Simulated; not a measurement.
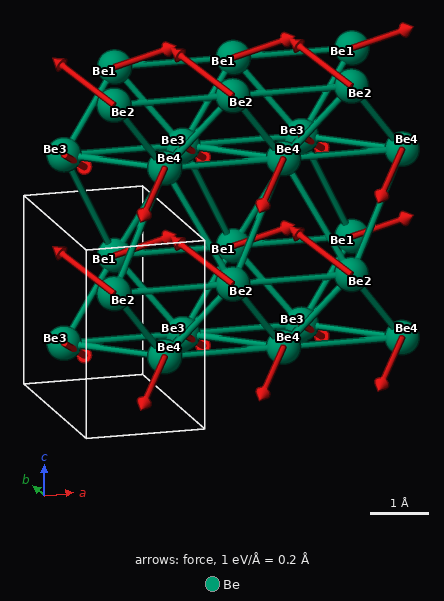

Starting geometry of solid Be (set up in P2_12_12) (coarse preliminary run) with the computed forces as red arrows. Style: ball-and-stick. Shown: the cell of the calculation, repeated 3 × 1 × 2 with one cell outlined, slightly off an axis.

Method: DFT PBE, scalar-relativistic, plane waves, PAW.

Input
```yaml
crystal:
  lattice:
    - [2.168, 0.0, 0.0]
    - [0.0, 3.755, 0.0]
    - [0.0, 0.0, 3.416]
  atoms:
    - { symbol: Be, position: [0.67, 0.82, 0.7] }
    - { symbol: Be, position: [0.33, 0.18, 0.7] }
    - { symbol: Be, position: [0.17, 0.68, 0.3] }
    - { symbol: Be, position: [0.83, 0.32, 0.3] }
basis:
  ecutwfc: 420
kpoints:
  mp_grid: { grid: [10, 6, 6] }
hamiltonian:
  xc: pbe
scf:
  occupations: { method: gaussian, width: 0.1 }
output:
  forces: true
  stress: true
  eigenvalues: true
relax:
  adjacent_minimum: "off"
  f_tol: 0.05
  max_steps: 70
  cell: { stress_tol: 0.5 }
```

Run as
```bash
dft run input.yaml --threads 2 --pin off --max-ram 5120MiB --backend cpu --events-out ev --progress --plain --runs-dir out
```

> Is this structure relaxed? If not, where do the atoms go?

It isn't relaxed: the largest force vector, on Be atoms, is 7.64 eV/Å. The atoms end up moving mostly along the starting forces (cosine between the two patterns 0.99). After 10 accepted moves (13 points after the start) the energy has fallen by 4.866 eV per cell of the calculation. Largest force component: 5.7 eV/Å at the start, 0.0043 eV/Å at the end. Pressure: 62.50 GPa at the start and −0.05 GPa at the end. The line search rejected the trial step at point 11 of the run, counted from 0. The SCF was repeated twice at an unchanged geometry on a basis and grid sized afresh for the cell, which shifted the energy by 2.2 meV per cell of the calculation at most. The largest moves relative to the cell, 0.36 Å, are those of Be1, Be2, Be3 and Be4. Be2 goes along [−3 3 2]. Cell: a 2.168 → 2.398 Å (+10.6 %), b 3.755 → 3.592 Å (−4.3 %), c 3.416 → 3.657 Å (+7.1 %). Volume +13.3 %. Some distances before and after: Be1–Be2 2.797 → 2.160 Å, Be1–Be2 (another image) 1.540 → 2.159 Å, Be1–Be3 1.822 → 2.186 Å, Be1–Be2 (another image) 2.514 → 2.160 Å. The space group (tolerance 0.01 Å) goes from P2_12_12 (No. 18) to Fmmm (No. 69).

The PBE cell relaxation behind this (4 atoms in its input) took 20 s of wall time on 2 threads of Arm Neoverse V2, with a peak memory of 0.32 GiB. The host was shared with other jobs. The program was a development build.
